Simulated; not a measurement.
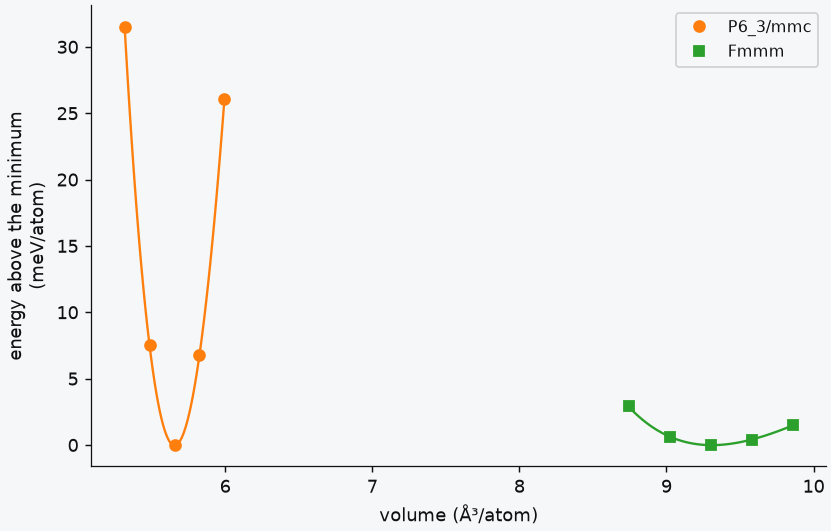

The figure shows the energy above the minimum against volume, with one curve for each structure, for C. Each energy curve has its own zero, so the curves don't rank the structures.

Computed with an electronic-structure code: third-order Birch-Murnaghan fit to density functional energies at scaled volumes of the given relaxed cell, shape and atoms relaxed at each volume (as far as symmetry leaves them free); energies count from the fitted minimum; plane waves with PAW datasets, Γ-centred k mesh. Level: r2SCAN, no spin polarisation.

- wave cutoff: 500 eV
- occupations: Gaussian
- smearing width: 0.02 eV

Settings that differ: P6_3/mmc: k mesh 12×12×6; Fmmm: k mesh 14×14×14.

Tabulate the plotted points.

P6_3/mmc:
```tsv
volume (Å³/atom)	energy above the minimum (meV/atom)
5.316	31.5
5.486	7.5
5.656	0.0
5.825	6.8
5.995	26.1
```

Fmmm:
```tsv
volume (Å³/atom)	energy above the minimum (meV/atom)
8.743	2.9
9.022	0.6
9.302	0.0
9.581	0.4
9.860	1.5
```

Note: a crossing between the sampled k points may be missed (Fmmm); pressure derivative unusual (Fmmm).

Run times: 10 of the runs behind this (inputs of 2 to 4 atoms) took 7.8 to 39 s of wall time each (median 15 s), on one thread of Intel Xeon 6975P-C (Granite Rapids) or Intel Xeon Platinum 8488C (Sapphire Rapids). The hosts were shared, so the times are rough. The program was a development build.
